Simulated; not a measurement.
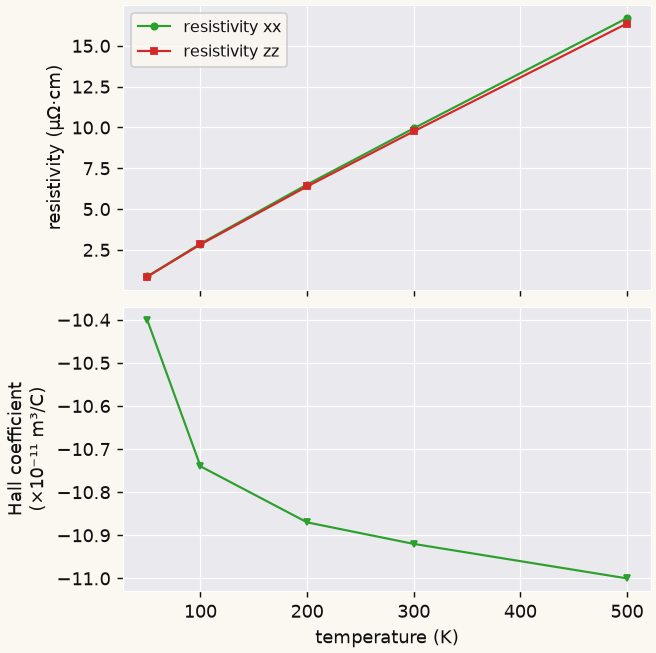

The figure shows the resistivity xx, resistivity zz and Hall coefficient against temperature for SnSb, space group R-3m (No. 166).

Cell as given: a = 4.329 Å, b = 4.329 Å, c = 4.329 Å, α = 59.31°, β = 59.31°, γ = 59.31°; 2 atoms.

Computed with an electronic-structure code: plane-wave density functional theory, PAW datasets, Methfessel-Paxton smearing 0.2 eV: resistivity and Hall coefficient from the Boltzmann equation with scattering by harmonic phonons alone, displaced supercell. Level: PBEsol, no spin polarisation.

| setting | value |
| --- | --- |
| PAW set | soft_2 |
| wave cutoff | 420 eV |
| k mesh | 10×10×10 |
| supercell | (2, 2, 2) |
| fine mesh | 20×20×20 |

Read off the course of the resistivity xx.

It rises from 0.9 μΩ·cm at temperature 50 K to 16.7 μΩ·cm at 500 K.

Read off the course of the resistivity zz.

It rises from 0.9 μΩ·cm at temperature 50 K to 16.4 μΩ·cm at 500 K.

Note: no spin-orbit coupling, which matters for these elements; not converged in the fine mesh; small supercell, couplings not converged in it.

Timing: the PBEsol phonon run behind this needed 3.7 min on 8 threads of Arm Neoverse V1, with a peak memory of 4.2 GiB. The command was `dft run input.yaml --threads 8 --pin off --max-ram 15360MiB --backend cpu --events-out ev --progress --plain --runs-dir out`. The host was shared with other jobs. The program was a development build.
